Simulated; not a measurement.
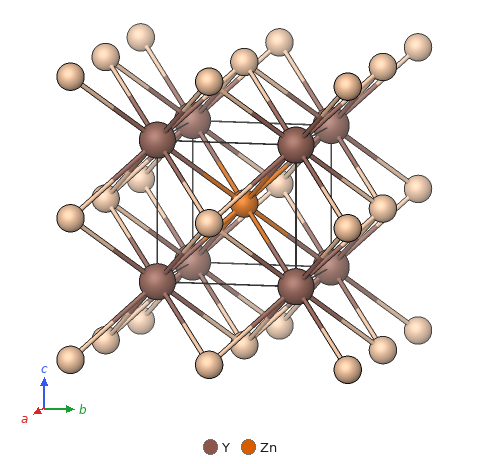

Ball-and-stick drawing of the structure, looking slightly off an axis. Atoms at the boundary of the conventional unit cell (the box) are drawn once for each face, edge or corner they touch. Periodic images bonded to atoms of the box are shown as well, in fainter colours. Cell: a = 3.58 Å, b = 3.58 Å, c = 3.58 Å, α = 90.00°, β = 90.00°, γ = 90.00°.

The model was built from a structure as deposited in the Crystallography Open Database. Earlier steps of the study may have refined or changed the cell and positions. An electronic-structure calculation with the program was run on it.

> Summary of the structure:

The structure is one of YZn. Its lattice is primitive cubic, its space group Pm-3m (No. 221). The prototype is caesium chloride (CsCl, B2) type. The cell comprises 1 formula unit: 1 Y, 1 Zn. Y bonds to eight Zn in a cubic arrangement at about 3.1 Å. Around each Zn lie eight Y in a cubic arrangement at about 3.1 Å. The bonds build a three-dimensional framework.

Results below were computed with an electronic-structure code, DFT PBE, scalar-relativistic, plane waves, PAW; the settings were a kinetic-energy cutoff of 420 eV, 12×12×12 k-points, Gaussian smearing of 0.1 eV, no spin polarisation.

> Is the electronic structure metallic or gapped?

No gap: in this calculation bands cross the Fermi level.

> What are the atomic charges by Bader's partition?

Y +1.33 e; Zn -1.33 e.

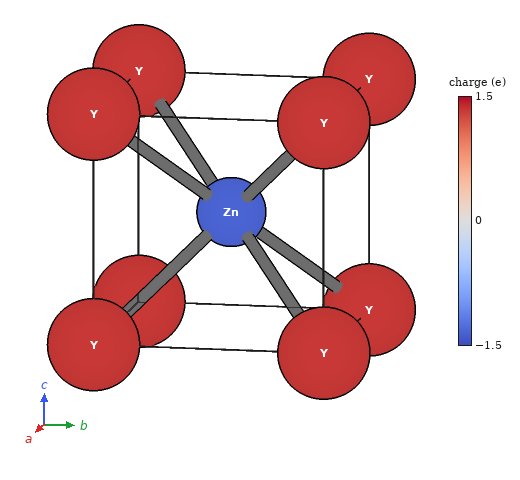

The atoms coloured by those charges. The run's cell of 2 atoms is drawn.

> Can this geometry be taken as optimised?

Yes. All forces vanish to within 0.01 eV/Å. The pressure is 0.0 GPa, close to zero.

Cost: the PBE single point behind this (2 atoms in its input) needed 18 s (wall time) on one thread of Arm Neoverse V1. The command was `dft run input.yaml --threads 1 --pin off --max-ram 2560MiB --backend cpu --events-out ev --progress --plain --runs-dir out`. The host was shared with other jobs. The program was a development build.
